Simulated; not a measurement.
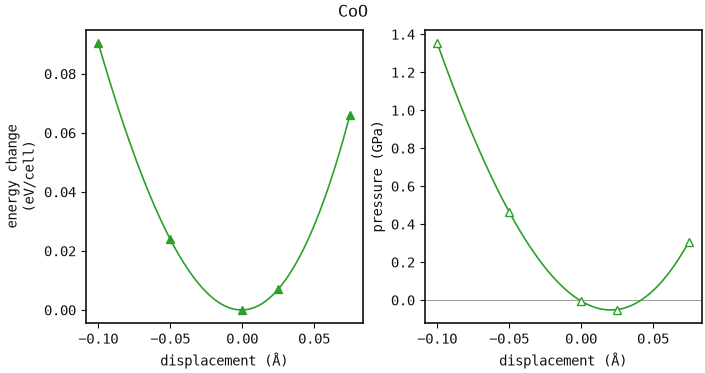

The figure shows the energy change and pressure against displacement for CoO, space group P6_3mc (No. 186).

Structure:
```
CELL_PARAMETERS angstrom
3.20239 0.00000 0.00000
-1.60120 2.77335 0.00000
0.00000 0.00000 5.23197
ATOMIC_POSITIONS crystal
Co 0.00000 0.00000 0.00330
Co 0.33333 0.66667 0.50330
O 0.00000 0.00000 0.37170
O 0.33333 0.66667 0.87170
```

Computed with an electronic-structure code: all atoms of one element of a crystal moved along a line, all else fixed, by plane-wave density functional theory with PAW datasets, free energies less that of the undisturbed cell, pressure positive in compression; scalar-relativistic. Level: r2SCAN, collinear spin.

- wave cutoff: 500 eV
- k mesh: 12×12×6
- occupations: Gaussian
- smearing width: 0.05 eV
- k shift: (0, 0, 0) (mesh steps)
- start: relaxed
- moved element: O
- direction: (0, 0, −1) (Cartesian unit vector)

### Is the given structure stable along this path?

Yes: the energy rises on both sides of the starting structure, which is therefore a minimum along this path.

### How does the pressure vary with displacement?

It goes from 1.354 GPa at displacement −0.100 Å to 0.308 GPa at 0.075 Å, not monotonically, with a low of −0.050 GPa at 0.025 Å.

Limits of the calculation: state may not be the lowest.

Timing: 5 of the runs behind this (r2SCAN single point; inputs of 4 atoms) took 3.1 to 3.6 min of wall time each (median 3.3 min), on one thread of Intel Xeon at 2.5 GHz (Skylake/Cascade Lake). Launch command: `dft run input.yaml --threads 1 --pin off --max-ram 2560MiB --backend cpu --events-out ev --progress --plain --runs-dir out`. The hosts were shared, so the times are rough. The program was a development build.
